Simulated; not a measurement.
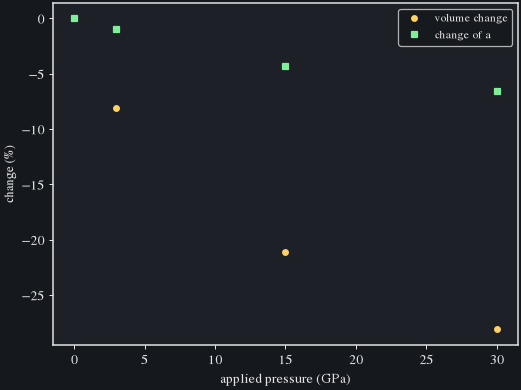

Plotted: volume change and change of a against applied pressure for SnO, space group P4/nmm (No. 129).

Starting cell:
```
CELL_PARAMETERS angstrom
2.69239 -2.69239 0.00000
2.69239 2.69239 0.00000
0.00000 0.00000 9.88135
ATOMIC_POSITIONS crystal
Sn 0.75009 0.24991 0.86610
Sn 0.24991 0.75009 0.13390
Sn 0.74991 0.25009 0.36610
Sn 0.25009 0.74991 0.63390
O 0.24990 0.25010 0.25000
O 0.75010 0.74990 0.75000
O 0.25010 0.24990 0.75000
O 0.74990 0.75010 0.25000
```

Method: volume, enthalpy and cell of a crystal along a series of hydrostatic pressures at zero temperature, keeping its symmetry; changes are against the given cell; the k mesh follows the cell and the gap; plane waves with PAW datasets, Γ-centred k mesh. Level: r2SCAN, no spin polarisation.

- wave cutoff: 500 eV
- occupations: Gaussian
- k mesh at zero pressure: 10×10×4
- smearing width at zero pressure: 0.02 eV

The change of b equals the change of a.

The point at applied pressure 8 GPa is left out of the plot. What does the calculation give there?

```csv
applied pressure (GPa),volume change (%),change of a (%)
8,-15.28,-2.59
```

Caveats: a crossing between the sampled k points may be missed; narrow smearing for a metal; structure snapped to symmetry.

Run times: 5 timed runs behind this (inputs of 8 atoms) needed 1.9 to 5.5 min of wall time each (median 4.1 min), on 2 threads of Arm Neoverse V1. Among them: r2SCAN cell relaxation, 1.9 min. Launch command: `dft run input.yaml --threads 2 --pin off --max-ram 5120MiB --backend cpu --events-out ev --progress --plain --runs-dir out`. The hosts were shared with other jobs. The program was a development build.
